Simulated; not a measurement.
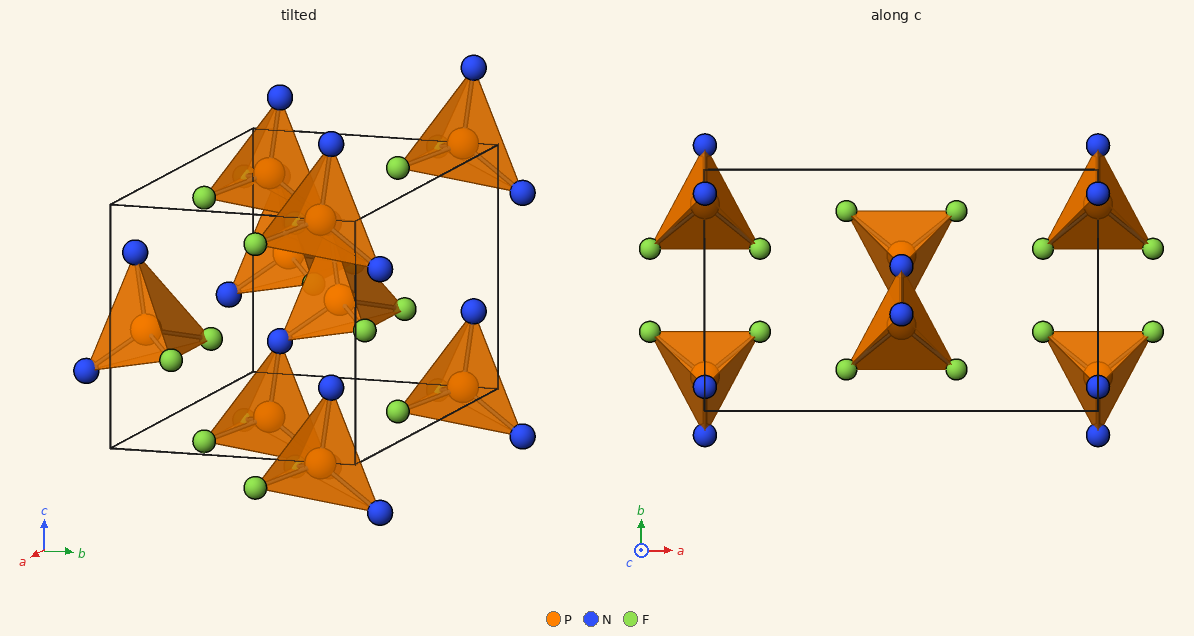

This polyhedral model is shown slightly off an axis and along the c axis. Atoms at the boundary of the conventional unit cell (the box) are drawn once for each face, edge or corner they touch. Some neighbours outside the box are added.

PNF₂, space group Cmc2_1 (No. 36), a = 8.370 Å, b = 5.141 Å, c = 4.907 Å, α = 90.00°, β = 90.00°, γ = 90.00°. The initial geometry was a structure as deposited in the Crystallography Open Database. Earlier steps of the study, as a rule a relaxation of our own, may have changed the cell and positions, so they can lie some per cent off the listed ones. It was the input of a calculation with the program.

This one geometry was computed with an electronic-structure code (DFT, plane waves, PAW) at four levels of theory: PBE0, HSE06, r2SCAN and PBE.

Question: Which level gives the highest pressure at this volume, and what does that say about its equilibrium volume?

Answer: Highest: PBE (6.0 GPa), which points to the largest equilibrium volume. Lowest, with the smallest volume: PBE0 (0.5 GPa), HSE06 (0.6 GPa) and r2SCAN (0.7 GPa). Levels within 0.5 GPa of each other can't be told apart.

Question: How does the band gap change with the level of theory?

Answer: PBE: a gap of 5.97 eV, direct; r2SCAN: a gap of 6.62 eV, direct; HSE06: a gap of 7.66 eV, direct; PBE0: a gap of 8.43 eV, direct.

Question: Collect the results in a table.

Answer:
| level | cutoff (eV) | k-mesh of the run's cell | gap (eV) | pressure (GPa) |
| --- | --- | --- | --- | --- |
| PBE0 | 420 | 4×4×4 | 8.43 | 0.5 |
| HSE06 | 420 | 4×4×4 | 7.66 | 0.6 |
| r2SCAN | 500 | 6×6×6 | 6.62 | 0.7 |
| PBE | 420 | 6×6×6 | 5.97 | 6.0 |

Gaps are taken on the k-mesh, the band path or extra points of each run.

Wall-clock times with 8 atoms in the input: PBE band structure, 12 s on 2 threads; r2SCAN single point, 13 s on 2 threads; PBE0 single point, 30 s on one NVIDIA H100 GPU, with 2 threads; HSE06 single point, 33 s on one NVIDIA H100 GPU, with 2 threads. They ran on 2 threads of AMD EPYC 7R13 (Zen 3), plus one NVIDIA H100 GPU for 2 of the runs. Each time covers all that its run computed. The hosts were shared, and the program was a development build.
